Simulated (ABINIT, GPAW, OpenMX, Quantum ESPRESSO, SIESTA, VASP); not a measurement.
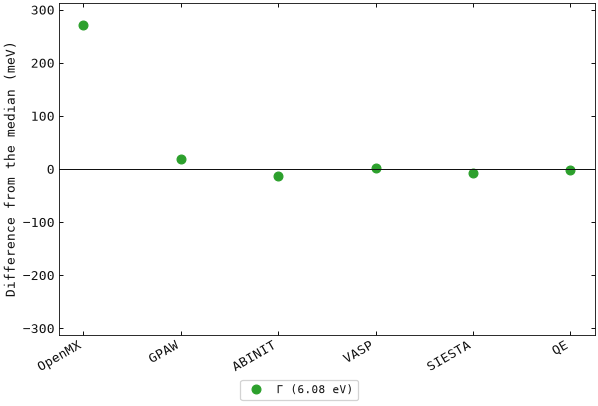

Lowest conduction level at Γ, counted from the valence-band top at Γ, for Al$_{2}$O$_{3}$, space group P1, 10 atoms in the cell, atoms moved at random, drawn with an rms of 0.05 Å; a = 5.13 Å, b = 5.13 Å, c = 5.13 Å, α = 55.29°, β = 55.29°, γ = 55.29°. Six programs ran PBE (no spin polarisation, no spin-orbit coupling) on the same cell and 7×7×7 k mesh. The plot shows each result less the median of the plane-wave runs, which the legend gives. The cell is at 8 GPa in VASP.

> How well do the programs agree?

The plane-wave programs (VASP, Quantum ESPRESSO, GPAW and ABINIT) agree within 31 meV at this point.

| program | kind | valence electrons | Γ (eV) |
| --- | --- | --- | --- |
| OpenMX | local basis | 48 | 6.352 |
| GPAW | plane waves | 48 | 6.099 |
| ABINIT | plane waves | 48 | 6.068 |
| VASP | plane waves | 48 | 6.082 |
| SIESTA | local basis | 48 | 6.074 |
| Quantum ESPRESSO | plane waves | 48 | 6.079 |

Settings. OpenMX 2013 PBE set, Al7.0-s2p2d1, O6.0-s2p2d1, grid cutoff 400 Ry, Fermi-Dirac smearing of 0.05 eV (OpenMX). GPAW PAW data sets (gpaw-data 1.2.1), 800 eV cutoff, Fermi-Dirac smearing of 0.05 eV (GPAW). JTH PAW PBE v2.0, 626 eV cutoff, Fermi-Dirac smearing of 0.05 eV (ABINIT 10.8.3 (patched build)). VASP PAW PBE potentials, release 64 (Al, O), 520 eV cutoff, Fermi-Dirac smearing of 0.05 eV (VASP). PseudoDojo 0.4 standard (PBE files), DZP (energy shift 0.003 Ry) basis, Fermi-Dirac smearing of 0.05 eV (SIESTA 5.4.2). SSSP 1.3 efficiency PBE, 748 eV cutoff, Fermi-Dirac smearing of 0.05 eV (Quantum ESPRESSO 7.5).

LDA, GGA and most meta-GGA functionals understate gaps. SIESTA and OpenMX: the basis of atomic orbitals isn't converged, which shifts gaps and empty levels.

Wall times with 10 atoms in the input: PBE single point in Quantum ESPRESSO, 10 min on one thread. The times give a sense of scale. The hosts were shared with other jobs, which can slow a run.
